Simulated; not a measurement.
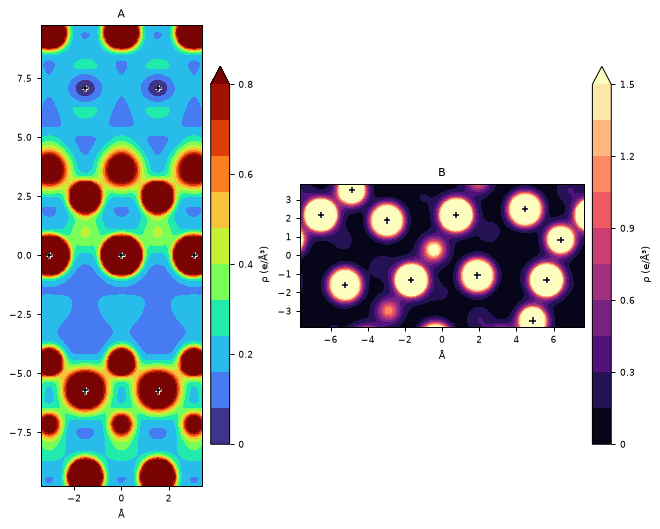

The valence pseudo-density of 2 systems, each on a plane through atoms (crosses mark nuclei in the plane).

Computed with DFT r2SCAN, scalar-relativistic, plane waves, PAW.

System 1: SrBiO$_{3}$, the (111) plane of the conventional cell. Space group P2₁/c.

```cif
data_structure
_symmetry_space_group_name_H-M 'P 1'
_symmetry_Int_Tables_number 1
_cell_length_a 5.9251
_cell_length_b 6.1165
_cell_length_c 10.3282
_cell_angle_alpha 90.000
_cell_angle_beta 124.930
_cell_angle_gamma 90.000
_cell_volume 306.87
loop_
_atom_site_label
_atom_site_type_symbol
_atom_site_fract_x
_atom_site_fract_y
_atom_site_fract_z
_atom_site_occupancy
Sr1 Sr 0.73535 0.44867 0.75079 1
Sr2 Sr 0.26465 0.94867 0.74921 1
Sr3 Sr 0.26465 0.55133 0.24921 1
Sr4 Sr 0.73535 0.05133 0.25079 1
Bi1 Bi 0.00000 0.00000 0.00000 1
Bi2 Bi 0.00000 0.50000 0.50000 1
Bi3 Bi 0.50000 0.00000 0.50000 1
Bi4 Bi 0.50000 0.50000 0.00000 1
O1 O 0.15293 0.54472 0.76173 1
O2 O 0.84707 0.04472 0.73827 1
O3 O 0.84707 0.45528 0.23827 1
O4 O 0.15293 0.95528 0.26173 1
O5 O 0.73311 0.80585 0.44502 1
O6 O 0.26689 0.30585 0.05498 1
O7 O 0.26689 0.19415 0.55498 1
O8 O 0.73311 0.69415 0.94502 1
O9 O 0.62787 0.28558 0.43863 1
O10 O 0.37213 0.78558 0.06137 1
O11 O 0.37213 0.71442 0.56137 1
O12 O 0.62787 0.21442 0.93863 1
```

System 2: Ti$_{3}$AlC$_{2}$, the (011) plane of the conventional cell. Space group P6₃/mmc; computed without spin polarisation.

**Which map belongs to which system?**

Panel A is system 2, Ti$_{3}$AlC$_{2}$: the plane holds Ti, Al and C. Al–Al (3.07 Å): ρ is about 0.16 e/Å³ halfway. Panel B is system 1, SrBiO$_{3}$: the plane holds Sr, Bi and O. Bi–O (2.13 Å): the density is about 0.69 e/Å³ at the midpoint.

Run times: of two timed runs behind this (r2SCAN single point; inputs of 12 to 20 atoms), the shorter took 73 s of wall time and the longer 5.3 min, on 4 to 8 threads of Intel Xeon at 2.5 GHz (Skylake/Cascade Lake). Launch command of the longer: `dft run input.yaml --threads 8 --pin off --max-ram 22528MiB --backend cpu --events-out ev --progress --plain --runs-dir out`. The hosts were shared, and the program was a development build.
